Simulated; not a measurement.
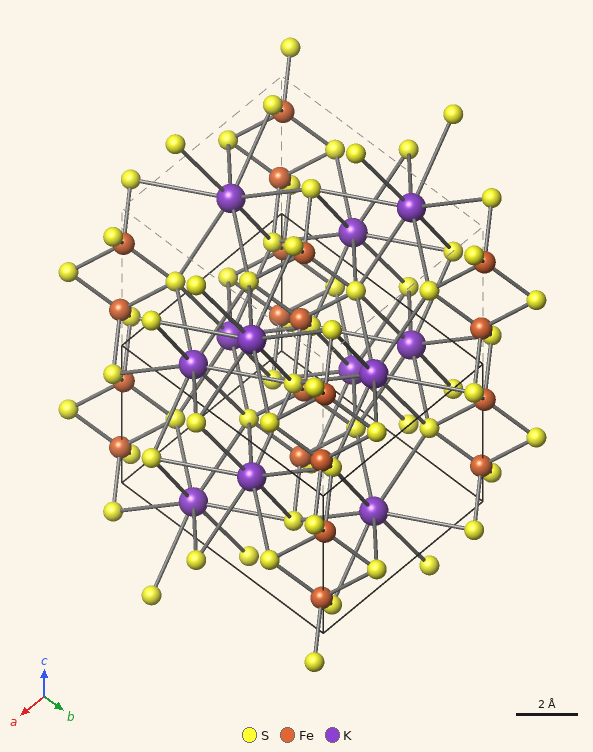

Ball-and-stick representation of a periodic structure, projected from a general direction. The picture spans 1×1×2 cells, one conventional unit cell being drawn with solid lines. Some neighbours outside the box are added.

The composition is KFeS$_{2}$.

What is the coordination of S?

Answer. Four K and two Fe (about 3.3 to 3.5 Å to K, 2.2 to 2.3 Å to Fe).

What are the neighbours of K?

Answer. Each K has eight S at about 3.3 to 3.5 Å. Some metal-metal contacts may not be counted.

In how many dimensions do the bonds extend?

Answer. With all bonds counted the structure is a three-dimensional framework. Leaving out the bonds to K, what remains is FeS2 chains along [001].

Source of the structure: a structure as deposited in the Crystallography Open Database. Earlier steps of the study may have refined or changed the cell and positions. It went into a calculation with the program.

At this level of theory the cell isn't at rest (compressed, at 5 GPa and force components up to 0.9 eV/Å), so its distances can differ from those at equilibrium, the more so the softer the solid.

Timing: the run behind this (8 atoms in its input) took 33 s on 2 threads (processor not recorded). The program was a development build.
